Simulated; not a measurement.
Geometry relaxation of SiC (part 3 of 3)

Continued. System: SiC (slab, 20 atoms in the cell). Method: DFT r2SCAN, scalar-relativistic, plane waves, PAW, no spin polarisation; cutoff 500 eV, 5×6×1 k-mesh, Gaussian smearing of 0.05 eV. The structure derives from an entry of the Crystallography Open Database. The input holds or restrains some coordinates. It belongs to a series of runs on one base structure; here: lower part held, upper part relaxed from the bulk's places.

Geometry of the input (Å; fractional positions):
```
6.1607  0.0000  0.0000
0.0000  4.3563  0.0000
0.0000  0.0000  21.1607
Si 0.2500  0.5000  0.3544
Si 0.7500  0.5000  0.3544
C  0.5000  0.2500  0.3544
C  0.0000  0.2500  0.3544
Si 0.5000  0.0000  0.4272
Si 0.0000  0.0000  0.4272
C  0.7500  0.7500  0.4272
C  0.2500  0.7500  0.4272
Si 0.7500  0.5000  0.5000
Si 0.2500  0.5000  0.5000
C  0.0000  0.2500  0.5000
C  0.5000  0.2500  0.5000
Si 0.0000  0.0000  0.5728
Si 0.5000  0.0000  0.5728
C  0.2500  0.7500  0.5728
C  0.7500  0.7500  0.5728
Si 0.2500  0.5000  0.6456
Si 0.7500  0.5000  0.6456
C  0.5000  0.2500  0.6456
C  0.0000  0.2500  0.6456
```

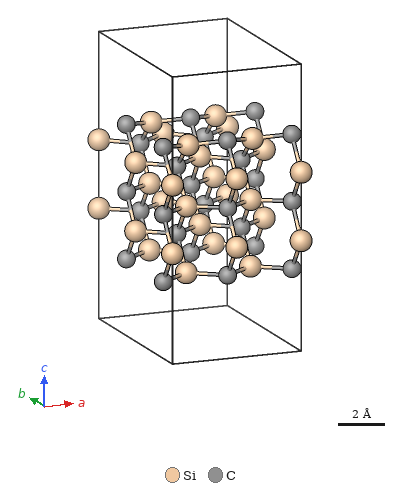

**Figure 1.** The geometry at step 4 of the log (ball-and-stick view of the 1 × 2 repeat of the cell, with the vacuum cut short, seen slightly off an axis).

**Output, continued**
```
  k-point 1: bands = ["-16.1311", "-14.8883", "-13.2418", "-13.0091", "-13.0034", "-12.3123", "-12.2614", "-11.8127", "-11.7302", "-10.7779", "-8.0390", "-7.8390", "-7.7921", "-7.5247", "-7.4184", "-7.2661", "-7.0664", "-6.6642", "-4.7766", "-4.6228", "-4.3204", "-4.2912", "-4.1951", "-4.0879", "-3.8688", "-3.7289", "-3.5256", "-3.3551", "-2.7224", "-2.7107", "-2.6220", "-2.5045", "-2.3285", "-1.6820", "-1.0740", "-0.7252", "-0.5158", "-0.4173", "-0.1762", "0.3279", "0.6397", "1.0025", "1.6550", "2.4264", "3.0926", "3.3636", "3.6553", "4.0610", "4.4094", "5.2075", "5.3102", "5.9298", "5.9936", "6.2794", "6.3040", "6.3094", "6.7386", "6.8812", "7.0448", "7.4347"]
  k-point 2: bands = ["-15.5869", "-14.4127", "-13.5137", "-12.9858", "-12.9623", "-12.7736", "-12.3815", "-12.1214", "-11.6412", "-10.6503", "-8.8497", "-8.3859", "-7.9889", "-7.9500", "-7.8409", "-7.6889", "-7.4280", "-6.0802", "-5.3804", "-4.7420", "-4.6050", "-4.3605", "-4.1788", "-3.7307", "-3.1620", "-3.1247", "-3.0506", "-2.6575", "-2.5783", "-2.5062", "-2.4321", "-2.2722", "-2.0777", "-1.8109", "-1.5690", "-0.8427", "-0.6950", "-0.2815", "-0.0478", "0.4066", "0.8157", "1.3561", "1.7625", "2.8011", "3.5524", "4.2777", "4.6790", "4.7939", "5.2654", "5.4015", "5.7227", "6.2199", "6.2702", "6.3088", "6.5490", "6.6505", "6.9848", "7.2673", "7.4636", "7.7307"]
  k-point 11: bands = ["-14.3155", "-14.1293", "-13.7602", "-13.5832", "-13.3160", "-13.0373", "-12.8136", "-12.4888", "-12.0249", "-11.4893", "-7.8578", "-7.5896", "-7.4726", "-7.4487", "-7.1069", "-6.9570", "-6.3475", "-6.0913", "-5.6781", "-5.5931", "-5.2920", "-4.8241", "-4.3613", "-4.3114", "-4.0473", "-3.8152", "-3.6924", "-3.3248", "-2.5127", "-2.4727", "-2.4307", "-2.0775", "-2.0326", "-1.9304", "-1.8442", "-1.7560", "-0.3491", "-0.2793", "0.2135", "0.2837", "1.0894", "1.1763", "2.4409", "2.6778", "5.1992", "5.5152", "5.8358", "6.0404", "6.1385", "6.2596", "6.3480", "6.5957", "6.8051", "6.8347", "7.0703", "7.1203", "7.4730", "7.6991", "7.8570", "7.9852"]
--- Relaxed structure (6 steps of the walk, 6 accepted, 0 SCFs on fresh bases) ---
  F+E_penalty+E_count = -8901.15910174 eV   max|allowed force component| = 1.312e-2 eV/Å
  atoms:
    - { symbol: Si, position: [0.24999999999999997, 0.5, 0.3544302111] }
    - { symbol: Si, position: [0.7499999999999999, 0.5, 0.3544302111] }
    - { symbol: C, position: [0.49999999999999994, 0.25, 0.3544302111] }
    - { symbol: C, position: [0.0, 0.25, 0.3544302111] }
    - { symbol: Si, position: [0.49999999999999994, 0.0, 0.4272151056] }
    - { symbol: Si, position: [0.0, 0.0, 0.4272151056] }
    - { symbol: C, position: [0.7499999999999999, 0.7500000000000001, 0.4272151056] }
    - { symbol: C, position: [0.24999999999999997, 0.7500000000000001, 0.4272151056] }
    - { symbol: Si, position: [0.7499999999999999, 0.49151741273831406, 0.49922444615456374] }
    - { symbol: Si, position: [0.24999999999999997, 0.49151741273831406, 0.49922444615456374] }
    - { symbol: C, position: [-5.116717052847167e-19, 0.2434822729393185, 0.5006530611689224] }
    - { symbol: C, position: [0.49999999999999994, 0.2434822729393185, 0.5006530611689224] }
    - { symbol: Si, position: [-2.9627502808943824e-19, -0.003773981926376363, 0.5756085112656055] }
    - { symbol: Si, position: [0.49999999999999994, -0.003773981926376363, 0.5756085112656055] }
    - { symbol: C, position: [0.24999999999999997, 0.7513608506424015, 0.5733576880206279] }
    - { symbol: C, position: [0.7499999999999999, 0.7513608506424015, 0.5733576880206279] }
    - { symbol: Si, position: [0.24999999999999997, 0.4465979415191871, 0.6341659375013339] }
    - { symbol: Si, position: [0.7499999999999999, 0.4465979415191871, 0.6341659375013339] }
    - { symbol: C, position: [0.49999999999999994, 0.25289928391776545, 0.6455091860505595] }
    - { symbol: C, position: [2.276071907424262e-19, 0.25289928391776545, 0.6455091860505595] }
```

**Trajectory as extended XYZ (Å, eV, eV/Å), 6 frames, from step=1 to step=6**
```
20
Lattice="6.1607 0.0000 0.0000 0.0000 4.3563 0.0000 0.0000 0.0000 21.1607" Properties=species:S:1:pos:R:3:forces:R:3 step=1 energy=-8899.70815
Si    1.5402    2.1781    7.5000    0.0000  -3.2356   1.8447
Si    4.6205    2.1781    7.5000    0.0000  -3.2356   1.8447
C     3.0804    1.0891    7.5000    0.0000   2.1375  -0.5255
C     0.0000    1.0891    7.5000    0.0000   2.1375  -0.5255
Si    3.0804    0.0000    9.0402    0.0000   0.4933  -0.9900
Si    0.0000    0.0000    9.0402    0.0000   0.4933  -0.9900
C     4.6205    3.2672    9.0402    0.0000   0.9688  -0.3980
C     1.5402    3.2672    9.0402    0.0000   0.9688  -0.3980
Si    4.6205    2.1781   10.5804    0.0000  -0.7784   0.0000
Si    1.5402    2.1781   10.5804    0.0000  -0.7784   0.0000
C     0.0000    1.0891   10.5804    0.0000   0.0494   0.0000
C     3.0804    1.0891   10.5804    0.0000   0.0494   0.0000
Si    0.0000    0.0000   12.1205    0.0000   0.4933   0.9900
Si    3.0804    0.0000   12.1205    0.0000   0.4933   0.9900
C     1.5402    3.2672   12.1205    0.0000   0.9688   0.3980
C     4.6205    3.2672   12.1205    0.0000   0.9688   0.3980
Si    1.5402    2.1781   13.6607    0.0000  -3.2356  -1.8447
Si    4.6205    2.1781   13.6607    0.0000  -3.2356  -1.8447
C     3.0804    1.0891   13.6607    0.0000   2.1375   0.5255
C     0.0000    1.0891   13.6607    0.0000   2.1375   0.5255
20
Lattice="6.1607 0.0000 0.0000 0.0000 4.3563 0.0000 0.0000 0.0000 21.1607" Properties=species:S:1:pos:R:3:forces:R:3 step=2 energy=-8900.79328
Si    1.5402    2.1781    7.5000    0.0000  -3.2490   1.9100
Si    4.6205    2.1781    7.5000    0.0000  -3.2490   1.9100
C     3.0804    1.0891    7.5000    0.0000   2.1214  -0.5667
C     0.0000    1.0891    7.5000    0.0000   2.1214  -0.5667
Si    3.0804    0.0000    9.0402    0.0000   0.4426  -0.9094
Si    0.0000    0.0000    9.0402    0.0000   0.4426  -0.9094
C     4.6205    3.2672    9.0402    0.0000   0.9302  -0.4163
C     1.5402    3.2672    9.0402    0.0000   0.9302  -0.4163
Si    4.6205    2.1649   10.5779    0.0000  -0.3327  -0.3059
Si    1.5402    2.1649   10.5779    0.0000  -0.3327  -0.3059
C     0.0000    1.0812   10.5903    0.0000   0.1282  -0.0377
C     3.0804    1.0812   10.5903    0.0000   0.1282  -0.0377
Si    0.0000    0.0229   12.1561    0.0000   0.0362   0.3559
Si    3.0804    0.0229   12.1561    0.0000   0.0362   0.3559
C     1.5402    3.3012   12.0969    0.0000   0.0996   0.8606
C     4.6205    3.3012   12.0969    0.0000   0.0996   0.8606
Si    1.5402    2.0540   13.5106    0.0000  -1.7480  -0.7719
Si    4.6205    2.0540   13.5106    0.0000  -1.7480  -0.7719
C     3.0804    1.0702   13.7011    0.0000   1.5721  -0.1156
C     0.0000    1.0702   13.7011    0.0000   1.5721  -0.1156
20
Lattice="6.1607 0.0000 0.0000 0.0000 4.3563 0.0000 0.0000 0.0000 21.1607" Properties=species:S:1:pos:R:3:forces:R:3 step=3 energy=-8901.11227
Si    1.5402    2.1781    7.5000    0.0000  -3.2410   1.8462
Si    4.6205    2.1781    7.5000    0.0000  -3.2410   1.8462
C     3.0804    1.0891    7.5000    0.0000   2.0913  -0.5175
C     0.0000    1.0891    7.5000    0.0000   2.0913  -0.5175
Si    3.0804    0.0000    9.0402    0.0000   0.1902  -0.9272
Si    0.0000    0.0000    9.0402    0.0000   0.1902  -0.9272
C     4.6205    3.2672    9.0402    0.0000   0.7577  -0.5559
C     1.5402    3.2672    9.0402    0.0000   0.7577  -0.5559
Si    4.6205    2.1195   10.5367    0.0000   0.2156   0.5707
Si    1.5402    2.1195   10.5367    0.0000   0.2156   0.5707
C     0.0000    1.0455   10.5978    0.0000  -0.0488  -0.1705
C     3.0804    1.0455   10.5978    0.0000  -0.0488  -0.1705
Si    0.0000   -0.0410   12.1882    0.0000  -0.1768   0.0652
Si    3.0804   -0.0410   12.1882    0.0000  -0.1768   0.0652
C     1.5402    3.2429   12.1427    0.0000   0.0746  -0.4401
C     4.6205    3.2429   12.1427    0.0000   0.0746  -0.4401
Si    1.5402    1.8953   13.3928    0.0000   0.1424   0.4158
Si    4.6205    1.8953   13.3928    0.0000   0.1424   0.4158
C     3.0804    1.0628   13.6811    0.0000  -0.0056  -0.2886
C     0.0000    1.0628   13.6811    0.0000  -0.0056  -0.2886
20
Lattice="6.1607 0.0000 0.0000 0.0000 4.3563 0.0000 0.0000 0.0000 21.1607" Properties=species:S:1:pos:R:3:forces:R:3 step=4 energy=-8901.15767
Si    1.5402    2.1781    7.5000    0.0000  -3.2485   1.8918
Si    4.6205    2.1781    7.5000    0.0000  -3.2485   1.8918
C     3.0804    1.0891    7.5000    0.0000   2.1064  -0.5550
C     0.0000    1.0891    7.5000    0.0000   2.1064  -0.5550
Si    3.0804    0.0000    9.0402    0.0000   0.3365  -0.9018
Si    0.0000    0.0000    9.0402    0.0000   0.3365  -0.9018
C     4.6205    3.2672    9.0402    0.0000   0.8390  -0.4271
C     1.5402    3.2672    9.0402    0.0000   0.8390  -0.4271
Si    4.6205    2.1448   10.5647    0.0000  -0.0317  -0.0272
Si    1.5402    2.1448   10.5647    0.0000  -0.0317  -0.0272
C     0.0000    1.0631   10.5943    0.0000   0.0098   0.0183
C     3.0804    1.0631   10.5943    0.0000   0.0098   0.0183
Si    0.0000   -0.0111   12.1836    0.0000   0.0001  -0.0368
Si    3.0804   -0.0111   12.1836    0.0000   0.0001  -0.0368
C     1.5402    3.2790   12.1311    0.0000  -0.0049   0.0117
C     4.6205    3.2790   12.1311    0.0000  -0.0049   0.0117
Si    1.5402    1.9508   13.4140    0.0000  -0.0597   0.1025
Si    4.6205    1.9508   13.4140    0.0000  -0.0597   0.1025
C     3.0804    1.1046   13.6648    0.0000   0.0542  -0.0763
C     0.0000    1.1046   13.6648    0.0000   0.0542  -0.0763
20
Lattice="6.1607 0.0000 0.0000 0.0000 4.3563 0.0000 0.0000 0.0000 21.1607" Properties=species:S:1:pos:R:3:forces:R:3 step=5 energy=-8901.15910
Si    1.5402    2.1781    7.5000    0.0000  -3.2479   1.8903
Si    4.6205    2.1781    7.5000    0.0000  -3.2479   1.8903
C     3.0804    1.0891    7.5000    0.0000   2.1041  -0.5532
C     0.0000    1.0891    7.5000    0.0000   2.1041  -0.5532
Si    3.0804    0.0000    9.0402    0.0000   0.3133  -0.9193
Si    0.0000    0.0000    9.0402    0.0000   0.3133  -0.9193
C     4.6205    3.2672    9.0402    0.0000   0.8175  -0.4155
C     1.5402    3.2672    9.0402    0.0000   0.8175  -0.4155
Si    4.6205    2.1412   10.5640    0.0000   0.0022  -0.0023
Si    1.5402    2.1412   10.5640    0.0000   0.0022  -0.0023
C     0.0000    1.0607   10.5942    0.0000   0.0010   0.0063
C     3.0804    1.0607   10.5942    0.0000   0.0010   0.0063
Si    0.0000   -0.0164   12.1803    0.0000  -0.0055   0.0029
Si    3.0804   -0.0164   12.1803    0.0000  -0.0055   0.0029
C     1.5402    3.2731   12.1327    0.0000   0.0130  -0.0034
C     4.6205    3.2731   12.1327    0.0000   0.0130  -0.0034
Si    1.5402    1.9455   13.4194    0.0000  -0.0031   0.0047
Si    4.6205    1.9455   13.4194    0.0000  -0.0031   0.0047
C     3.0804    1.1017   13.6594    0.0000   0.0054  -0.0105
C     0.0000    1.1017   13.6594    0.0000   0.0054  -0.0105
20
Lattice="6.1607 0.0000 0.0000 0.0000 4.3563 0.0000 0.0000 0.0000 21.1607" Properties=species:S:1:pos:R:3:forces:R:3 step=6 energy=-8901.15910
Si    1.5402    2.1781    7.5000    0.0000  -3.2479   1.8903
Si    4.6205    2.1781    7.5000    0.0000  -3.2479   1.8903
C     3.0804    1.0891    7.5000    0.0000   2.1041  -0.5531
C     0.0000    1.0891    7.5000    0.0000   2.1041  -0.5531
Si    3.0804    0.0000    9.0402    0.0000   0.3133  -0.9193
Si    0.0000    0.0000    9.0402    0.0000   0.3133  -0.9193
C     4.6205    3.2672    9.0402    0.0000   0.8175  -0.4157
C     1.5402    3.2672    9.0402    0.0000   0.8175  -0.4157
Si    4.6205    2.1412   10.5640    0.0000   0.0021  -0.0023
Si    1.5402    2.1412   10.5640    0.0000   0.0021  -0.0023
C     0.0000    1.0607   10.5942    0.0000   0.0011   0.0064
C     3.0804    1.0607   10.5942    0.0000   0.0011   0.0064
Si    0.0000   -0.0164   12.1803    0.0000  -0.0055   0.0028
Si    3.0804   -0.0164   12.1803    0.0000  -0.0055   0.0028
C     1.5402    3.2731   12.1327    0.0000   0.0131  -0.0033
C     4.6205    3.2731   12.1327    0.0000   0.0131  -0.0033
Si    1.5402    1.9455   13.4194    0.0000  -0.0032   0.0047
Si    4.6205    1.9455   13.4194    0.0000  -0.0032   0.0047
C     3.0804    1.1017   13.6594    0.0000   0.0055  -0.0105
C     0.0000    1.1017   13.6594    0.0000   0.0055  -0.0105
```

**Results in brief**

- outcome: converged under the restraints of the input
- electrons treated: 80
- free energy: −8901.1591 eV
- vacuum level above the Fermi level, top face: 5.20 eV
- vacuum level above the Fermi level, bottom face: 5.03 eV
- Fermi energy: 0.481 eV
- gap on the k-point mesh: 0.12 eV
- final volume: 567.91 Å³
- vacuum level above the Fermi level (upper face): 5.20 eV
- largest force (length of the vector) at the end, held atoms and coordinates included: 3.758 eV/Å
- hardware: 4 threads of Intel Xeon @ 2.50GHz (Skylake/Cascade Lake), 192 GiB of memory available, shared host
- wall time: 3.8 min (CPU time 14 min)
- peak memory: 2.1 GiB
